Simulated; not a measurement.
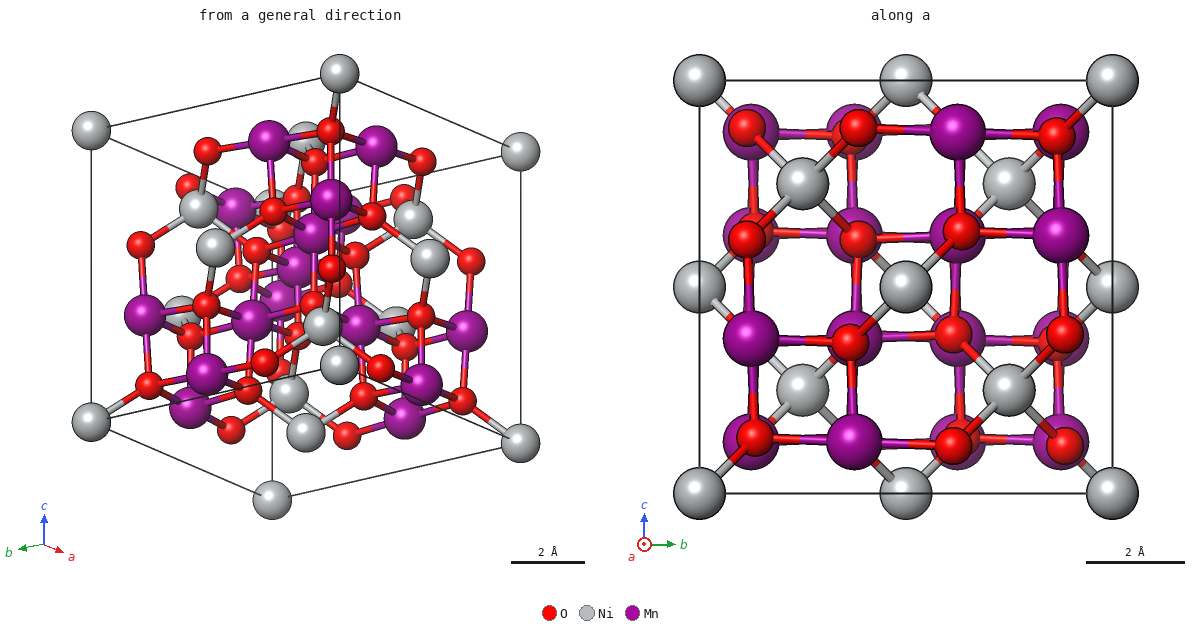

The image is a ball-and-stick drawing of a crystal, viewed from a general direction and along the a axis. The lines enclose the conventional unit cell; boundary atoms appear with their images.

The composition is Mn2NiO4.

Q: Which prototype does it follow?

A: Spinel.

Q: What is the coordination of Ni?

A: Four O in a tetrahedral arrangement at about 2.0 Å. Some metal-metal contacts may not be counted.

Q: To which atoms is each Mn bonded?

A: Each Mn has six O in a distorted octahedral arrangement at about 2.0 Å. Some metal-metal contacts may not be counted.

Q: Is the bonded network molecular, chain-like, layered or three-dimensional?

A: The bonds build a three-dimensional framework.

Provenance: a structure as deposited in the Crystallography Open Database, scaled to 99.6 % of the listed volume; not relaxed. It went into a calculation with the program.

At this level of theory the cell isn't at rest (stretched, at -5 GPa), so its distances can differ from those at equilibrium, the more so the softer the solid.

Timing: the run behind this (14 atoms in its input) took 56 s (wall time) on 2 threads (processor not recorded). The program was a development build.
